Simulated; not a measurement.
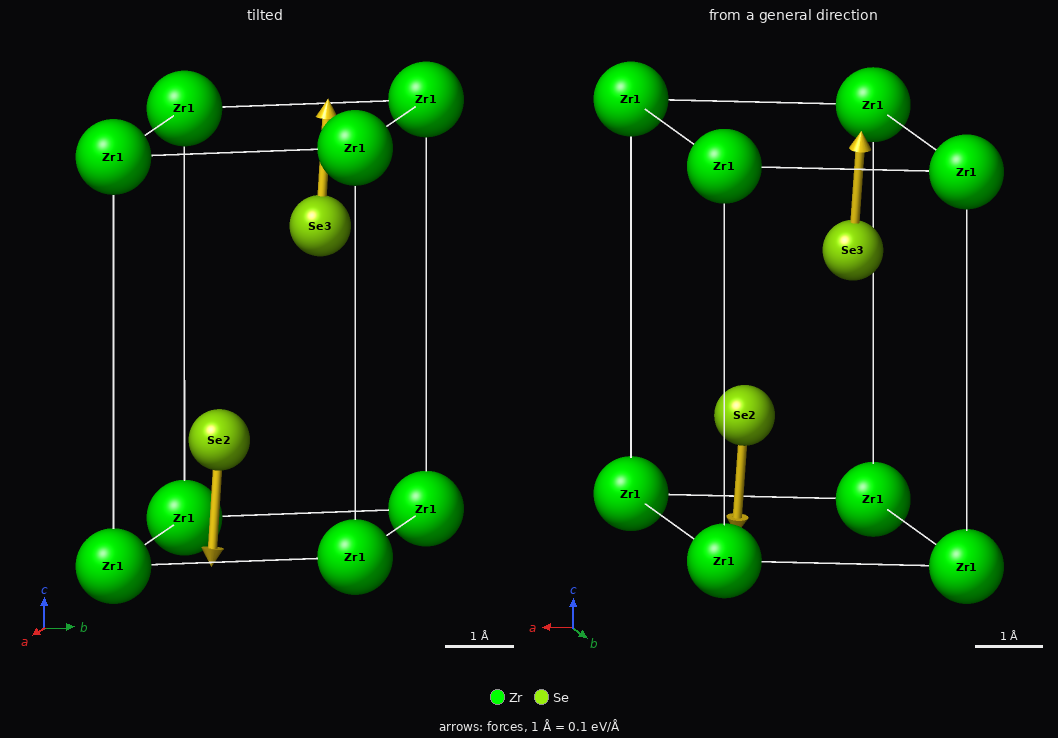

Drawn in the spheres-only manner and seen slightly off an axis and from a general direction. The box is the cell (the run's own, in a reduced setting); atoms on or close to its faces, edges and corners are drawn wherever they repeat. The arrows are the computed forces on the atoms.

System: ZrSe2. Electronic-structure method: DFT, HSE06, plane waves, PAW. Parameters: plane waves up to 420 eV, k-points about 0.34 Å⁻¹ apart, Fermi-Dirac smearing of 0.02 eV, no spin polarisation.

Q: Is this an equilibrium geometry?

A: No. The atoms still feel forces of up to about 0.15 eV/Å, above a usual threshold of 0.01 to 0.03 eV/Å.

Q: Which atom carries the strongest force?

A: Se2 and Se3, about 0.15 eV/Å.

Its origin is a structure based on an entry of the Crystallography Open Database. The cell was then strained or its atoms displaced on purpose. It was run through an electronic-structure code as a DFT input.

Cost: the HSE06 single point behind this (3 atoms in its input) took 59 s of wall time on 4 threads of Intel Xeon Platinum 8488C (Sapphire Rapids), with a peak memory of 2.7 GiB. The host was shared, so the time is rough. The program was a development build.
